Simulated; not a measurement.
# Calculations on BePd

Part 1: A change

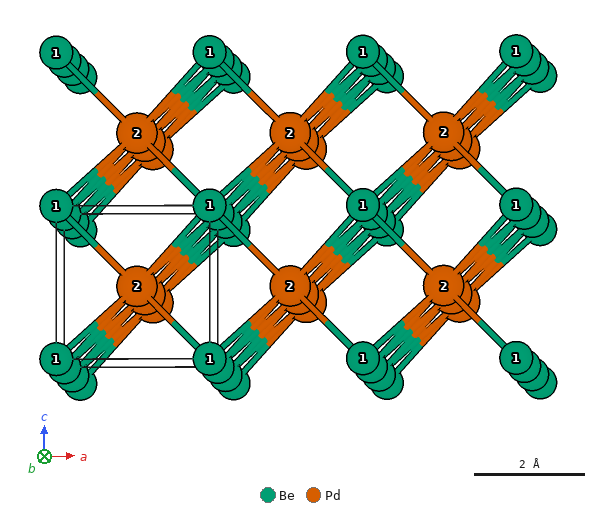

This is a symmetric starting cell of BePd. The picture is a ball-and-stick view of the cell of the calculation, repeated 3 × 3 × 2 with one cell outlined, seen from a free direction.

All numbers below come from an electronic-structure code, DFT PBEsol, scalar-relativistic, plane waves, PAW. (plane-wave cutoff 420 eV; k-point mesh 12 × 12 × 12; occupations gaussian; smearing width 0.1 eV; no spin polarisation)

The variant: The cell is strained by +0.4 % along [1 1 1] and +3.4 % across it (volume +7.3 %), the atoms keeping their fractional coordinates. No relaxation follows. The starting cell wasn't computed here and needn't be at equilibrium, so the pressure needn't be due to the change alone.

Question: Predict the response.

Answer: The pressure is −13.3 GPa (not all of it need come from the change, since the unchanged cell can be under pressure at this level too). The principal stresses (compression positive) are −11.0 GPa along [1 1 1] and −14.5 GPa across it. All forces vanish by symmetry. Near-neighbour distances before and after: Be–Pd 2.436 → 2.445 to 2.510 Å. The space group (tolerance 0.01 Å) goes from Pm-3m (No. 221) to R-3m (No. 166).

The changed structure in the same view:

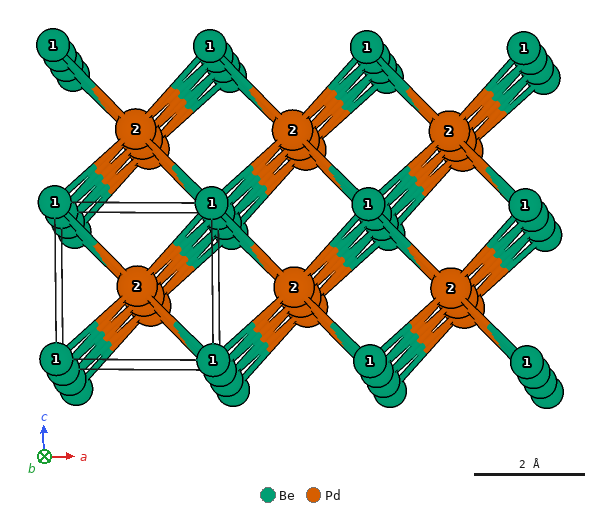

Part 2: A change

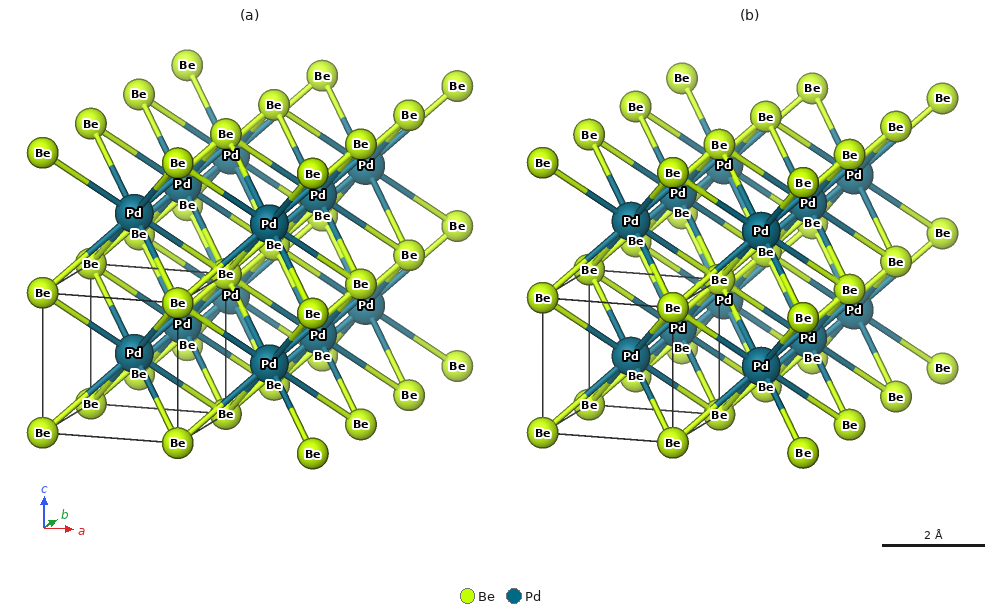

Left: a symmetric starting cell of BePd. Right: the same structure after one change, at the same scale. The picture is a ball-and-stick view of the cell of the calculation, repeated 2 × 3 × 2 with one cell outlined, seen slightly off an axis.

Level of theory: DFT r2SCAN, scalar-relativistic, plane waves, PAW. Set-up: plane-wave cutoff 500 eV; k-point mesh 14 × 14 × 14; occupations gaussian; smearing width 0.1 eV; no spin polarisation.

Which change leads from the left to the right?

Answer. All lengths are scaled by −3.6 % (volume −10.3 %), the atoms keeping their fractional coordinates. No relaxation follows. The starting cell wasn't computed here and needn't be at equilibrium, so the pressure needn't be due to the change alone.

And its effect?

Answer. The pressure is 25.7 GPa (not all of it need come from the change, since the unchanged cell can be under pressure at this level too). All forces vanish by symmetry. Some distances before and after: Be–Pd 2.436 → 2.349 Å. The space group stays Pm-3m (No. 221).

Part 3: Distortion

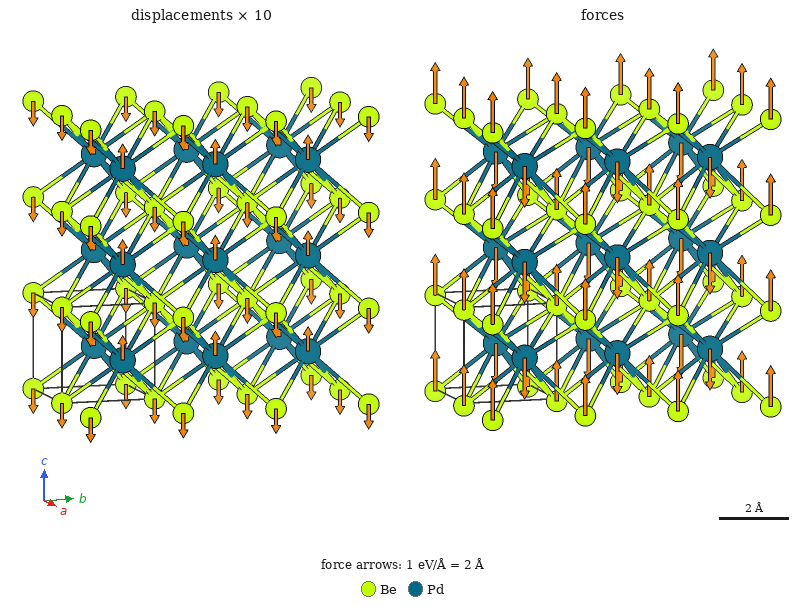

Left: a symmetric starting cell of BePd, with orange arrows for the displacements applied to it. Right: the displaced structure with the computed forces. A ball-and-stick model of the cell of the calculation, repeated 2 × 3 × 3 with one cell outlined, seen slightly off an axis.

The calculation used DFT PBEsol, scalar-relativistic, plane waves, PAW. Set-up: plane-wave cutoff 420 eV; k-point mesh 14 × 14 × 14; occupations gaussian; smearing width 0.1 eV; no spin polarisation.

How do the forces relate to the distortion?

Answer. Atoms are displaced by 0.08 Å: Be 0.08 Å along −c, Pd 0.08 Å along +c. No relaxation follows. The starting cell wasn't computed here and needn't be at equilibrium, so the pressure needn't be due to the change alone. The pressure is −1.8 GPa (not all of it need come from the change, since the unchanged cell can be under pressure at this level too). The principal stresses (compression positive) are −2.8 GPa along c and −1.3 GPa across it. The largest forces, 0.62 eV/Å, act on Be and Pd; on the Pd atom it points along −c. The forces point straight back along the displacements (cosine −1.00). Some distances before and after: Be–Pd 2.436 → 2.353 to 2.526 Å. The space group (tolerance 0.01 Å) goes from Pm-3m (No. 221) to P4mm (No. 99).

Wall time of the runs with 2 atoms in the input: r2SCAN single point, 4.7 s; PBEsol single point (2 runs), 3.5 to 8.4 s each. They ran on one thread (processor not recorded). Launch command: `dft run input.yaml --threads 1 --pin off --max-ram 1331MiB --backend cpu --events-out ev --progress --plain --runs-dir out`. Each time covers all that its run computed. The program was a development build.
